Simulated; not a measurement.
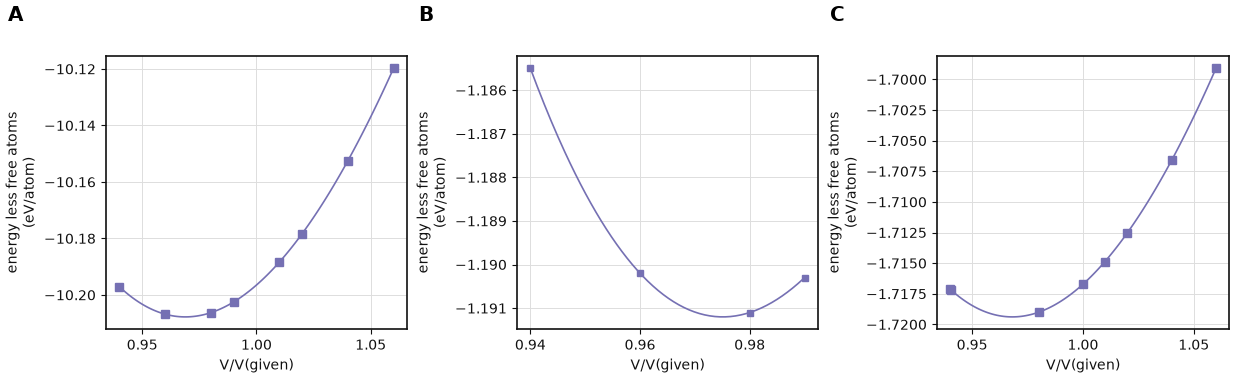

Each panel shows the energy less free atoms against V/V(given) for one of these solids: Cd, P6_3/mmc (No. 194), 21.6 Å³/atom; Mg, P6_3/mmc (No. 194), 23.2 Å³/atom; Ta, Fm-3m (No. 225), 18.8 Å³/atom.

Method: periodic Kohn-Sham DFT of a crystal at fixed atoms, scaled to the stated factor times the given cell; pressure positive in compression, energy less spherical unpolarised free atoms. Level: PBEsol.

Which panel belongs to which solid?

A is Ta (energy less free atoms from −10.2068 eV/atom to −10.1198 eV/atom, V0 18.2 Å³/atom, B0 202 GPa); B is Cd (energy less free atoms from −1.1911 eV/atom to −1.1855 eV/atom); C is Mg (energy less free atoms from −1.7190 eV/atom to −1.6991 eV/atom, V0 22.5 Å³/atom, B0 36.8 GPa).

For Cd, limits of the calculation: the atomic fractions, and in a volume scan the shape, are frozen while scaling, which makes layered, chain and framework solids too stiff.

For Mg, limits of the calculation: the atomic fractions, and in a volume scan the shape, are frozen while scaling, which makes layered, chain and framework solids too stiff.

For Ta, limits of the calculation: no spin-orbit coupling on heavy atoms.

Run times: 20 timed runs behind this took 4.2 to 18 s of wall time each (median 13 s), on one thread of various Arm Neoverse and Intel Xeon processors. Launch command: `dft run input.yaml --threads 1 --pin off --max-ram 3072MiB --backend cpu --events-out ev --progress --plain --runs-dir out`. The hosts were shared, and the program was a development build.
